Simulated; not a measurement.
Molecular dynamics of CaRh$_{2}$B$_{2}$ (part 2 of 2)

CaRh$_{2}$B$_{2}$ (10 atoms in the cell); DFT, PBE, plane waves, PAW, no spin polarisation; cutoff 420 eV, 3×3×3 k-mesh, Fermi–Dirac smearing of 0.05 eV. The structure derives from an entry of the Crystallography Open Database. Some settings of this run were made unusual or wrong on purpose.

Geometry of the input (Å; fractional positions):
```
0.0000  4.6817  2.9549
0.0000  -4.6817  2.9549
5.3738  0.0000  -2.9549
Ca 0.0000  0.0000  0.0000
Ca 0.7500  0.2500  0.5000
B  0.3245  0.6755  0.0000
B  0.6755  0.3245  0.0000
B  0.4255  0.5745  0.5000
B  0.0745  0.9255  0.5000
Rh 0.3707  0.3707  0.7414
Rh 0.6293  0.6293  0.2586
Rh 0.3793  0.8793  0.7586
Rh 0.1207  0.6207  0.2414
```

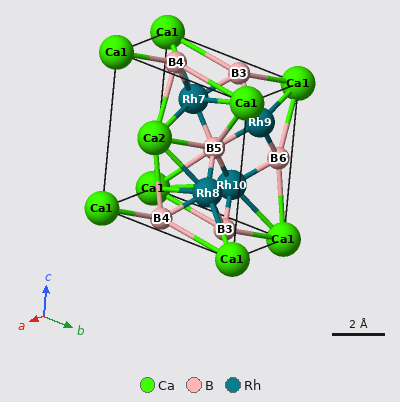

*The geometry at step 4 of the log (ball-and-stick view of the cell of the calculation, seen slightly off an axis; atoms are numbered from 1 in the order of the input).*

## Output, continued
```
--- Forces (eV/Å), atoms counted from 1 ---
  atom   1  Ca     0.07503287    -0.04881909     0.06574071
  atom   2  Ca    -0.05151860    -0.08984440     0.12585468
  atom   3  B      0.10949211     0.12762742     0.18879846
  atom   4  B     -0.10952334    -0.30999231    -0.22810523
  atom   5  B     -0.00553925    -0.16028336    -0.03913445
  atom   6  B     -0.44519836     0.35331499    -0.16596277
  atom   7  Rh     0.13355071    -0.10774592    -0.04370905
  atom   8  Rh    -0.02478268     0.61831398     0.25715516
  atom   9  Rh    -0.17198905    -0.03502095    -0.08825445
  atom  10  Rh     0.49008899    -0.34760782    -0.07255881
  max |Σ_I F_I| component: 3.87e-4 eV/Å
--- MD trajectory: 8 steps, t = 0.0 → 16.0 fs ---
  final state: T = 51.5 K   F+E_penalty+E_count = -29875.51420215 eV   E_kin = 0.059939 eV
  conserved energy: peak-to-peak 3.172e-4 eV (3.172e-5 eV/atom) over 16.0 fs
settings of this run that can trade accuracy for cost: basis.ecutrho_ratio < 4. Do not mix this run's numbers with those of runs without the same settings; the input reference describes each key
```

## File md.tsv
```
# step	time_fs	lagrangian_ev	e_kin_ev	conserved_ev	temperature_k	n_scf	instantaneous_pressure_gpa	pulay_correction_pressure_gpa	volume_ang3	basis_selection	selection_volumetric_strain	selection_max_deviatoric_strain	pulay_correction_read	pulay_correction_kernel_widenings	a_ang	b_ang	c_ang	alpha_deg	beta_deg	gamma_deg	quantum_kinetic_energy_ev	gyration_radius_ang	target_temperature_k	e_deformation_potential
0	0.000000	-2.9875570913e4	1.1633399904e-1	-2.9875454579e4	100.0000	7	nan	nan	nan	nan	nan	nan	nan	nan	nan	nan	nan	nan	nan	nan	nan	nan	nan	0.0000000000e0
1	2.000000	-2.9875567829e4	1.1327839544e-1	-2.9875454550e4	97.3734	7	nan	nan	nan	nan	nan	nan	nan	nan	nan	nan	nan	nan	nan	nan	nan	nan	nan	0.0000000000e0
2	4.000000	-2.9875561892e4	1.0739061525e-1	-2.9875454501e4	92.3123	7	nan	nan	nan	nan	nan	nan	nan	nan	nan	nan	nan	nan	nan	nan	nan	nan	nan	0.0000000000e0
3	6.000000	-2.9875553866e4	9.9426029655e-2	-2.9875454440e4	85.4660	7	nan	nan	nan	nan	nan	nan	nan	nan	nan	nan	nan	nan	nan	nan	nan	nan	nan	0.0000000000e0
4	8.000000	-2.9875544710e4	9.0332634958e-2	-2.9875454377e4	77.6494	7	nan	nan	nan	nan	nan	nan	nan	nan	nan	nan	nan	nan	nan	nan	nan	nan	nan	0.0000000000e0
5	10.000000	-2.9875535417e4	8.1095098834e-2	-2.9875454321e4	69.7089	7	nan	nan	nan	nan	nan	nan	nan	nan	nan	nan	nan	nan	nan	nan	nan	nan	nan	0.0000000000e0
6	12.000000	-2.9875526863e4	7.2582207260e-2	-2.9875454281e4	62.3912	7	nan	nan	nan	nan	nan	nan	nan	nan	nan	nan	nan	nan	nan	nan	nan	nan	nan	0.0000000000e0
7	14.000000	-2.9875519685e4	6.5423654043e-2	-2.9875454262e4	56.2378	6	nan	nan	nan	nan	nan	nan	nan	nan	nan	nan	nan	nan	nan	nan	nan	nan	nan	0.0000000000e0
8	16.000000	-2.9875514202e4	5.9939055666e-2	-2.9875454263e4	51.5232	6	nan	nan	nan	nan	nan	nan	nan	nan	nan	nan	nan	nan	nan	nan	nan	nan	nan	0.0000000000e0
```

## Trajectory as extended XYZ (Å, eV, eV/Å), 9 frames, from step=0 to step=8
```
10
Lattice="0.0000 4.6817 2.9549 0.0000 -4.6817 2.9549 5.3738 0.0000 -2.9549" Properties=species:S:1:pos:R:3:forces:R:3 step=0 time_fs=0.0 energy=-29875.57091 temperature=100.0
Ca    0.0000    0.0000    0.0000    0.0000   0.0003   0.0000
Ca    2.6869    2.3409    1.4775    0.0000  -0.0003   0.0000
B     0.0000   -1.6433    2.9549    0.0000   0.0716   0.0000
B     0.0000    1.6433    2.9549    0.0000  -0.0716   0.0000
B     2.6869   -0.6976    1.4775    0.0000  -0.0716   0.0000
B     2.6869   -3.9841    1.4775    0.0000   0.0716   0.0000
Rh    3.9842    0.0000    0.0000    0.0578  -0.0001  -0.0001
Rh    1.3897    0.0000    2.9549   -0.0578  -0.0001   0.0001
Rh    4.0766   -2.3409    1.4775   -0.0578   0.0001   0.0001
Rh    1.2972   -2.3409    1.4775    0.0578   0.0001  -0.0001
10
Lattice="0.0000 4.6817 2.9549 0.0000 -4.6817 2.9549 5.3738 0.0000 -2.9549" Properties=species:S:1:pos:R:3:forces:R:3 step=1 time_fs=2.0 energy=-29875.56783 temperature=97.4
Ca   -0.0020    0.0027   -0.0012    0.0111  -0.0060   0.0090
Ca    2.6868    2.3434    1.4760   -0.0088  -0.0116   0.0171
B    -0.0053   -1.6455    2.9482    0.0199   0.0923   0.0252
B     0.0005    1.6490    2.9606   -0.0187  -0.1261  -0.0366
B     2.6884   -0.6950    1.4793   -0.0027  -0.1013  -0.0018
B     2.6968   -3.9907    1.4772   -0.1096   0.1361  -0.0594
Rh    3.9848    0.0020    0.0016    0.0933  -0.0122   0.0116
Rh    1.3903   -0.0054    2.9540   -0.0487   0.0917   0.0489
Rh    4.0778   -2.3400    1.4784   -0.0737  -0.0026  -0.0055
Rh    1.2948   -2.3403    1.4768    0.1378  -0.0603  -0.0086
10
Lattice="0.0000 4.6817 2.9549 0.0000 -4.6817 2.9549 5.3738 0.0000 -2.9549" Properties=species:S:1:pos:R:3:forces:R:3 step=2 time_fs=4.0 energy=-29875.56189 temperature=92.3
Ca   -0.0040    0.0054   -0.0024    0.0222  -0.0122   0.0180
Ca    2.6867    2.3458    1.4746   -0.0174  -0.0230   0.0339
B    -0.0104   -1.6474    2.9416    0.0385   0.1103   0.0511
B     0.0008    1.6542    2.9661   -0.0389  -0.1757  -0.0740
B     2.6900   -0.6927    1.4812   -0.0046  -0.1271  -0.0044
B     2.7064   -3.9968    1.4768   -0.2108   0.1940  -0.1141
Rh    3.9856    0.0039    0.0033    0.1254  -0.0253   0.0219
Rh    1.3909   -0.0108    2.9531   -0.0391   0.1803   0.0957
Rh    4.0790   -2.3391    1.4794   -0.0880  -0.0053  -0.0119
Rh    1.2925   -2.3397    1.4761    0.2126  -0.1159  -0.0161
10
Lattice="0.0000 4.6817 2.9549 0.0000 -4.6817 2.9549 5.3738 0.0000 -2.9549" Properties=species:S:1:pos:R:3:forces:R:3 step=3 time_fs=6.0 energy=-29875.55387 temperature=85.5
Ca   -0.0060    0.0081   -0.0036    0.0329  -0.0185   0.0267
Ca    2.6866    2.3483    1.4732   -0.0255  -0.0346   0.0505
B    -0.0155   -1.6490    2.9351    0.0552   0.1249   0.0771
B     0.0011    1.6588    2.9713   -0.0595  -0.2191  -0.1109
B     2.6915   -0.6909    1.4830   -0.0055  -0.1479  -0.0080
B     2.7152   -4.0022    1.4759   -0.2987   0.2439  -0.1601
Rh    3.9863    0.0059    0.0049    0.1517  -0.0390   0.0288
Rh    1.3915   -0.0161    2.9522   -0.0304   0.2652   0.1385
Rh    4.0802   -2.3382    1.4804   -0.1013  -0.0084  -0.0196
Rh    1.2902   -2.3392    1.4754    0.2809  -0.1665  -0.0230
10
Lattice="0.0000 4.6817 2.9549 0.0000 -4.6817 2.9549 5.3738 0.0000 -2.9549" Properties=species:S:1:pos:R:3:forces:R:3 step=4 time_fs=8.0 energy=-29875.54471 temperature=77.6
Ca   -0.0079    0.0107   -0.0047    0.0431  -0.0247   0.0352
Ca    2.6864    2.3508    1.4719   -0.0328  -0.0461   0.0668
B    -0.0203   -1.6500    2.9289    0.0699   0.1355   0.1028
B     0.0011    1.6627    2.9762   -0.0787  -0.2553  -0.1456
B     2.6929   -0.6896    1.4848   -0.0057  -0.1631  -0.0127
B     2.7229   -4.0067    1.4745   -0.3695   0.2851  -0.1936
Rh    3.9872    0.0078    0.0066    0.1698  -0.0530   0.0301
Rh    1.3921   -0.0213    2.9514   -0.0235   0.3457   0.1761
Rh    4.0813   -2.3373    1.4813   -0.1143  -0.0120  -0.0289
Rh    1.2880   -2.3388    1.4746    0.3415  -0.2120  -0.0301
10
Lattice="0.0000 4.6817 2.9549 0.0000 -4.6817 2.9549 5.3738 0.0000 -2.9549" Properties=species:S:1:pos:R:3:forces:R:3 step=5 time_fs=10.0 energy=-29875.53542 temperature=69.7
Ca   -0.0098    0.0134   -0.0059    0.0525  -0.0308   0.0434
Ca    2.6862    2.3532    1.4706   -0.0391  -0.0575   0.0825
B    -0.0249   -1.6506    2.9231    0.0824   0.1414   0.1276
B     0.0009    1.6656    2.9805   -0.0950  -0.2831  -0.1763
B     2.6944   -0.6889    1.4866   -0.0054  -0.1722  -0.0185
B     2.7293   -4.0102    1.4724   -0.4204   0.3168  -0.2120
Rh    3.9881    0.0097    0.0083    0.1779  -0.0670   0.0243
Rh    1.3926   -0.0263    2.9506   -0.0190   0.4215   0.2074
Rh    4.0824   -2.3365    1.4823   -0.1275  -0.0165  -0.0403
Rh    1.2859   -2.3384    1.4739    0.3935  -0.2526  -0.0380
10
Lattice="0.0000 4.6817 2.9549 0.0000 -4.6817 2.9549 5.3738 0.0000 -2.9549" Properties=species:S:1:pos:R:3:forces:R:3 step=6 time_fs=12.0 energy=-29875.52686 temperature=62.4
Ca   -0.0117    0.0160   -0.0069    0.0611  -0.0369   0.0512
Ca    2.6860    2.3555    1.4694   -0.0444  -0.0686   0.0977
B    -0.0292   -1.6507    2.9177    0.0930   0.1422   0.1507
B     0.0003    1.6675    2.9842   -0.1066  -0.3019  -0.2012
B     2.6958   -0.6889    1.4883   -0.0049  -0.1747  -0.0251
B     2.7342   -4.0125    1.4695   -0.4500   0.3387  -0.2136
Rh    3.9890    0.0116    0.0100    0.1747  -0.0807   0.0102
Rh    1.3932   -0.0312    2.9499   -0.0177   0.4923   0.2317
Rh    4.0835   -2.3356    1.4832   -0.1413  -0.0217  -0.0539
Rh    1.2840   -2.3381    1.4732    0.4359  -0.2886  -0.0474
10
Lattice="0.0000 4.6817 2.9549 0.0000 -4.6817 2.9549 5.3738 0.0000 -2.9549" Properties=species:S:1:pos:R:3:forces:R:3 step=7 time_fs=14.0 energy=-29875.51968 temperature=56.2
Ca   -0.0135    0.0185   -0.0080    0.0685  -0.0430   0.0587
Ca    2.6857    2.3578    1.4683   -0.0485  -0.0795   0.1121
B    -0.0332   -1.6503    2.9129    0.1019   0.1377   0.1713
B    -0.0007    1.6683    2.9872   -0.1119  -0.3110  -0.2189
B     2.6973   -0.6894    1.4899   -0.0048  -0.1707  -0.0322
B     2.7375   -4.0137    1.4658   -0.4580   0.3508  -0.1980
Rh    3.9901    0.0135    0.0116    0.1598  -0.0943  -0.0128
Rh    1.3937   -0.0360    2.9493   -0.0195   0.5581   0.2482
Rh    4.0844   -2.3347    1.4841   -0.1561  -0.0280  -0.0700
Rh    1.2823   -2.3380    1.4724    0.4682  -0.3203  -0.0588
10
Lattice="0.0000 4.6817 2.9549 0.0000 -4.6817 2.9549 5.3738 0.0000 -2.9549" Properties=species:S:1:pos:R:3:forces:R:3 step=8 time_fs=16.0 energy=-29875.51420 temperature=51.5
Ca   -0.0152    0.0211   -0.0089    0.0750  -0.0488   0.0657
Ca    2.6854    2.3600    1.4673   -0.0515  -0.0898   0.1259
B    -0.0368   -1.6494    2.9087    0.1095   0.1276   0.1888
B    -0.0020    1.6680    2.9894   -0.1095  -0.3100  -0.2281
B     2.6987   -0.6906    1.4914   -0.0055  -0.1603  -0.0391
B     2.7392   -4.0136    1.4615   -0.4452   0.3533  -0.1660
Rh    3.9911    0.0153    0.0133    0.1336  -0.1077  -0.0437
Rh    1.3943   -0.0405    2.9488   -0.0248   0.6183   0.2572
Rh    4.0854   -2.3339    1.4850   -0.1720  -0.0350  -0.0883
Rh    1.2807   -2.3379    1.4716    0.4901  -0.3476  -0.0726
```

## Outcome

- outcome: finished
- mean temperature over the second half: 64 K
- trajectory: 8 steps, 16 fs
- ensemble: nve
- temperature in the input: 100.0 K
- time step: 2.0 fs
- space group of the start (tolerance 0.01 Å): Fddd (70)
- electrons treated: 100
- potential energy (free energy of the electrons) (last step): −29875.5142 eV
- Fermi energy (last step): 12.778 eV
- largest force (length of the vector) (last step): 0.670 eV/Å
- hardware: 2 threads of an Arm (aarch64) CPU, shared host
- wall time: 47 s (CPU time 92 s)
- peak memory: 0.4 GiB

The input was spoiled on purpose: a density cutoff below the usual four times the waves' (`basis.ecutrho_ratio`). The run converged; whether the setting changed the result can't be told without a sound run beside it. The program warns: the cutoff is below the recommended one. So short a trajectory is not equilibrated.
